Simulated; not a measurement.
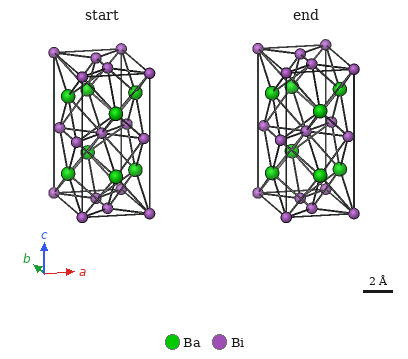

The structure of solid Ba$_{2}$Bi$_{3}$ (set up in Immm) before (left) and after (right) a relaxation, at one scale.

The picture is a ball-and-stick view of the conventional cell (2 times the calculation's cell), seen slightly off an axis. Lengths and directions refer to the drawn axes.

The calculation used DFT PBE, scalar-relativistic, plane waves, PAW.

Input file:
```yaml
crystal:
  lattice:
    - [-2.4092999379, 3.9944998972, 4.9909998715]
    - [2.4092999379, -3.9944998972, 4.9909998715]
    - [2.4092999379, 3.9944998972, -4.9909998715]
  atoms:
    - { symbol: Ba, position: [0.7245, 0.2245, 0.5] }
    - { symbol: Ba, position: [0.2755, 0.7755, 0.5] }
    - { symbol: Bi, position: [0.0, 0.0, 0.0] }
    - { symbol: Bi, position: [0.7032, 0.5, 0.2032] }
    - { symbol: Bi, position: [0.2968, 0.5, 0.7968] }
basis:
  ecutwfc: 420
kpoints:
  mp_grid: { grid: [10, 10, 10] }
hamiltonian:
  xc: pbe
scf:
  occupations: { method: gaussian, width: 0.1 }
output:
  forces: true
  stress: true
  eigenvalues: true
relax:
  adjacent_minimum: "off"
  f_tol: 0.005
  max_steps: 80
  cell: { stress_tol: 0.05 }
```

Command:
```bash
dft run input.yaml --threads 4 --pin off --max-ram 10240MiB --backend cpu --events-out ev --progress --plain --runs-dir out
```

**Summarise the run.**

The largest moves relative to the cell, 0.016 Å, are those of Ba1, Ba2, Bi4 and Bi5. Bi5 goes along −b. By element the largest moves are Bi 0.016 Å, Ba 0.016 Å. Cell: a 4.819 → 4.850 Å (+0.7 %), b 7.989 → 7.980 Å (−0.1 %), c 9.982 → 10.269 Å (+2.9 %). Volume +3.4 %. Among the contacts that change: Ba1–Bi3 3.656 → 3.738 Å, Ba1–Bi4 3.631 → 3.691 Å, Ba1–Bi4 (another image) 3.669 → 3.716 Å, Bi4–Bi5 3.247 → 3.275 Å. The space group stays Immm (No. 71). After 2 accepted moves (3 points after the start) the energy has fallen by 39.1 meV per cell of the calculation. Largest force component: 0.06 eV/Å at the start, 0.0019 eV/Å at the end. Pressure: 1.14 GPa at the start and 0.00 GPa at the end. The SCF was repeated once at an unchanged geometry on a basis and grid sized afresh for the cell, which shifted the energy by 0.6 meV per cell of the calculation at most. Cost: 89 s on 4 threads of Arm Neoverse V1, on a shared host, peak memory 1.2 GiB.
